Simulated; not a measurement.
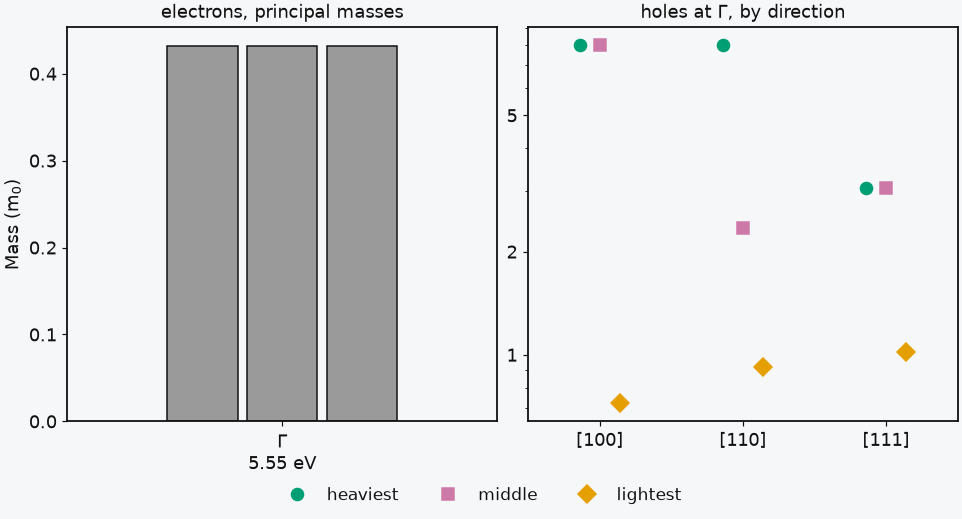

Effective masses at the band extrema of rocksalt RbCl, space group Fm-3m, 2 atoms in the primitive cell, in a cell relaxed beforehand (cubic a = 6.613 Å), in units of the free-electron mass, from finite differences of the levels. Left, the three principal masses of each conduction valley, with its energy above the valence top; right, the masses of the bands that meet at the valence top.

Method: r2SCAN, built-in PAW set, no spin polarisation, no spin-orbit coupling, 6×6×6 k mesh, 500 eV cutoff.

Question: What are the masses of the lowest valley?

Answer: It lies at Γ, 5.55 eV above the valence top, and is isotropic with m* = 0.432.

Question: How do the hole masses depend on direction?

Answer: Along [100] 8.03, 8.03 and 0.721; along [110] 8.03, 2.34 and 0.922; along [111] 3.07, 3.07 and 1.02.

The PAW data sets were made with another functional. LDA, GGA and most meta-GGA functionals understate gaps. Without spin-orbit coupling the bands that meet at the top aren't the heavy and light holes of experiment. An understated gap makes light masses too light.

Timing: a run of the calculation behind this (2 atoms in its input) took 7 s on one thread of Arm Neoverse V1, with a peak memory of 0.41 GiB. Command: `dft run input.yaml --threads 1 --pin off --max-ram 3072MiB --backend cpu --events-out ev --progress --plain --runs-dir out`. The host was shared, so the time is rough. The program was a development build.
